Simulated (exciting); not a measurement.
# SiC: 5 runs along one coordinate

System: SiC (F-43m, 2 atoms in the cell).
Method: Kohn-Sham DFT of a periodic cell, SOGGA exchange with PBE correlation, all-electron LAPW+lo, shipped species files, no spin polarisation (exciting sodium).

The 5 runs differ only in the geometry, by an even scaling of the cell at fixed fractional positions. The structure derives from an entry of the Crystallography Open Database.

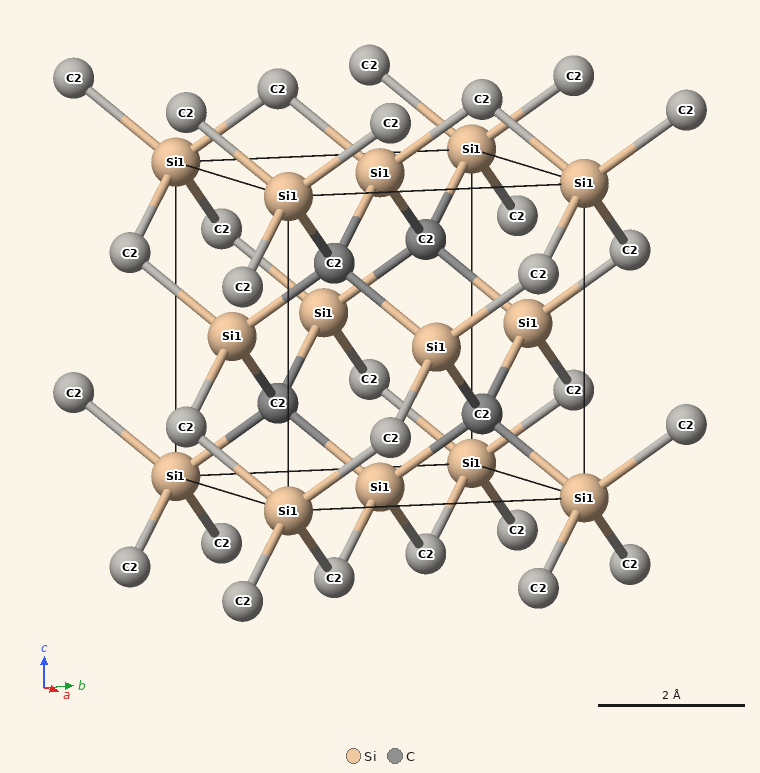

Figure 1. The structure of run 3 (ball-and-stick view of the cell 4 times as large as that of the calculation, set on its symmetry axes, seen slightly off an axis; neighbours outside the cell are drawn fainter; atoms are numbered from 1 in the order of the input).

**Input of run 3**
```
<input>
  <title>SiC</title>
  <structure speciespath="./" tshift="false">
    <crystal scale="1.88972612463">
      <basevect>0.000000000000 2.179000000000 2.179000000000</basevect>
      <basevect>2.179000000000 0.000000000000 2.179000000000</basevect>
      <basevect>2.179000000000 2.179000000000 0.000000000000</basevect>
    </crystal>
    <species speciesfile="Si.xml" rmt="1.96">
      <atom coord="0.000000000000 0.000000000000 0.000000000000"/>
    </species>
    <species speciesfile="C.xml" rmt="1.42">
      <atom coord="0.750000000000 0.750000000000 0.750000000000"/>
    </species>
  </structure>
  <groundstate do="fromscratch" ngridk="5 5 5" rgkmax="7.5" gmaxvr="14" lmaxapw="10" lmaxmat="10" lmaxvr="8" stype="Methfessel-Paxton 1" swidth="0.00183747" nempty="10" ValenceRelativity="iora*" epsengy="1e-05" epspot="1e-05" maxscl="60" outputlevel="normal">
    <libxc exchange="XC_GGA_X_SOGGA" correlation="XC_GGA_C_PBE"/>
  </groundstate>
</input>
```

Command:
```bash
OMP_NUM_THREADS=1 exciting_smp
```

Run 4 has the same physical settings and fractional positions; its lattice vectors (Å) are:
```
   0.000000    2.193431    2.193431
   2.193431    0.000000    2.193431
   2.193431    2.193431    0.000000
```

**Results, with one run withheld**

| run | volume per atom (Å³) | free energy per atom, from the lowest run given (meV) | gap on the mesh (eV) |
| --- | --- | --- | --- |
| 1 | 9.932 | 9.82 | 1.58 |
| 2 | 10.139 | 1.75 | 1.59 |
| 3 | 10.346 | 0.00 | 1.59 |
| 4 | 10.553 | ? | ? |
| 5 | 10.967 | 27.14 | 1.62 |

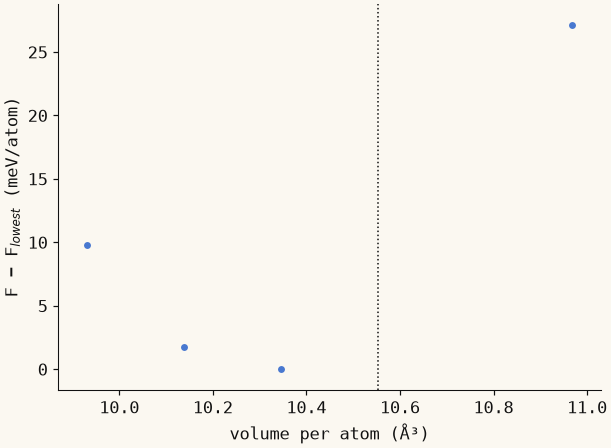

Figure 2. Free energy per atom of the runs given; the dotted line marks run 4.

What should run 4 give?

A quadratic polynomial in V^(−2/3) (the Birch–Murnaghan form), fitted to the 4 runs given, misses them by at most 0.01 meV per atom. With x = V^(−2/3) − 0.21077 Å⁻², it reads F = −0.052821 − 324.91 x + 3.6623e+05 x² (meV per atom). At run 4 it gives 4.02 meV per atom, and the run itself gives 3.99. The fit has its minimum at 10.302 Å³ per atom, where V d²F/dV² gives 226 GPa: the bulk modulus at this level, since symmetry fixes the shape and the positions. The gap on the mesh goes, without turning, from 1.58 eV in run 1 to 1.62 eV in run 5; run 4 has 1.60 eV. These are gaps of this functional on this mesh, which can miss the band edges; they aren't the measured gap.

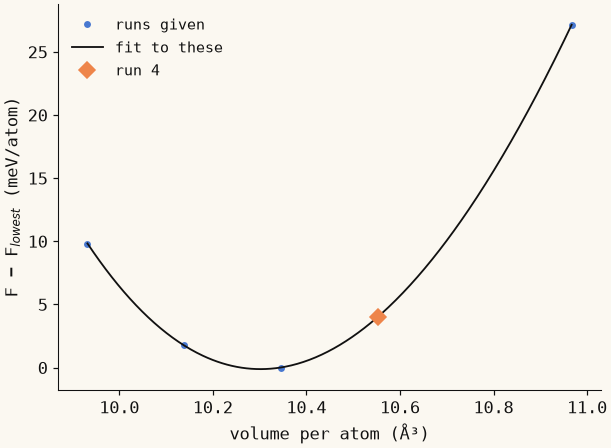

Figure 3. The fit and the withheld run.

**Some lines of the output (run 4)**
```
[...]
 Fermi energy                               :         0.32268449
 Estimated fundamental gap                  :         0.05883725
 Absolute change in total energy   (target) :  0.346825E-04  ( 0.100000E-04)
 Total energy                               :      -327.35313509
 Fermi energy                               :         0.32268446
 Estimated fundamental gap                  :         0.05883733
 Absolute change in total energy   (target) :  0.142784E-04  ( 0.100000E-04)
 Total energy                               :      -327.35314447
 Fermi energy                               :         0.32268445
 Estimated fundamental gap                  :         0.05883731
 Absolute change in total energy   (target) :  0.937531E-05  ( 0.100000E-04)
 Total energy                               :      -327.35314334
 Absolute change in total energy   (target) :  0.113180E-05  ( 0.100000E-04)
 Estimated fundamental gap                  :         0.05883730
```

Timing: 5 timed runs behind this (inputs of 2 atoms) took 58 s to 2.5 min of wall time each (median 66 s), on one thread of Arm Neoverse V1. The hosts were shared with other jobs.
